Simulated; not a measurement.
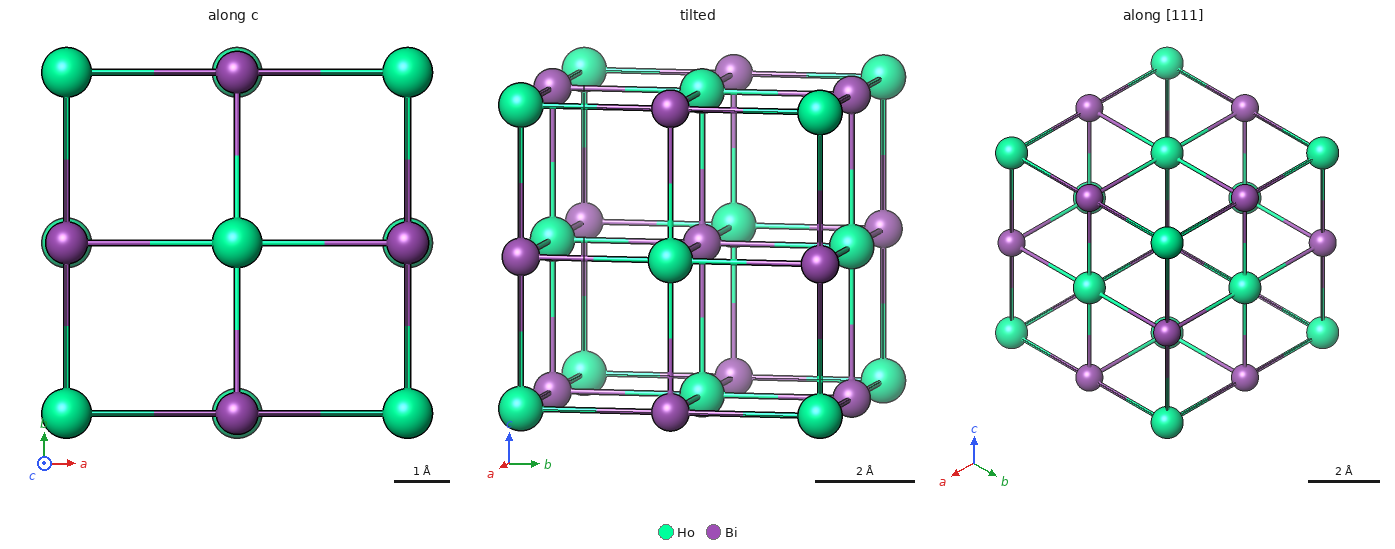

A ball-and-stick picture of a crystal structure, seen along the c axis, slightly off an axis and along [111]. The parallelepiped is the conventional unit cell.

Bond cut-offs: Bi–Ho up to 3.92 Å (cut-off distances).

Question: Read off the composition.

Answer: HoBi. The cell holds 4 Ho, 4 Bi, counting shared atoms by their share.

Question: Which known structure type is this?

Answer: Rock salt (NaCl type).

Question: Which atoms are bonded to Bi?

Answer: Each Bi has six Ho in an octahedral arrangement at about 3.1 Å.

It goes back to a structure as deposited in the Crystallography Open Database. Earlier steps of the study may have refined or changed the cell and positions. A calculation with the program used it as input.

At this level of theory the cell isn't at rest (compressed, at 4 GPa), so its distances can differ from those at equilibrium, the more so the softer the solid.

Run time: the run behind this (4 atoms in its input) took 11 min on 2 threads (processor not recorded). The program was a development build.
